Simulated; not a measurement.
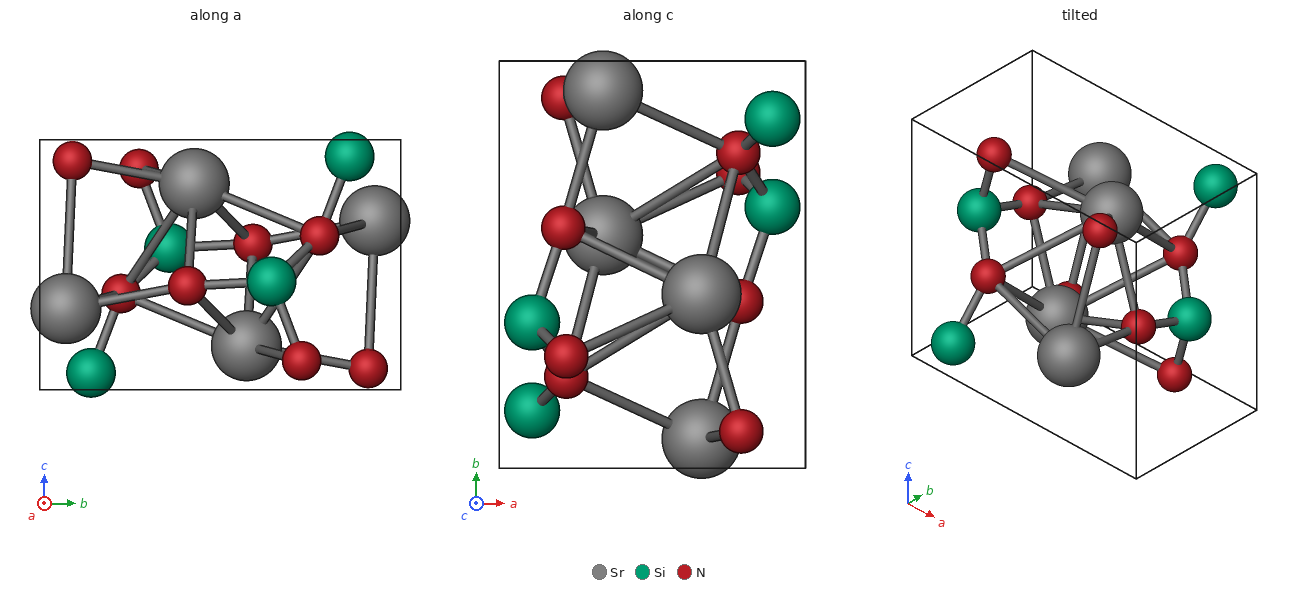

View along the a axis, along the c axis and slightly off an axis, drawn as a ball-and-stick model. One conventional unit cell is framed, with atoms on its boundary repeated.

The lattice constants are a = 6.044 Å, b = 7.367 Å, c = 5.560 Å, α = 90.00°, β = 113.50°, γ = 90.00°.

Find the formula by counting the atoms in the cell.

Answer. SrSiN$_{2}$. The cell holds 4 Sr, 4 Si, 8 N, counting shared atoms by their share.

State the space group and its number.

Answer. P2_1/c (No. 14), with Sr on 4e, Si on 4e, N on 4e and N on 4e.

Describe the bonded network.

Answer. With all bonds counted the structure is a three-dimensional framework. Leaving out the bonds to Sr, what remains is SiN2 layers parallel to (100).

The structure is a measured structure from the Crystallography Open Database, scaled to 103.5 % of the listed volume; no relaxation was done. It was run through an electronic-structure code as a DFT input.

At this level of theory the cell isn't at rest (stretched, at -5 GPa), so its distances can differ from those at equilibrium, the more so the softer the solid.

Timing: the run behind this (16 atoms in its input) took 3.3 min (wall time) on one thread (processor not recorded). The program was a development build.
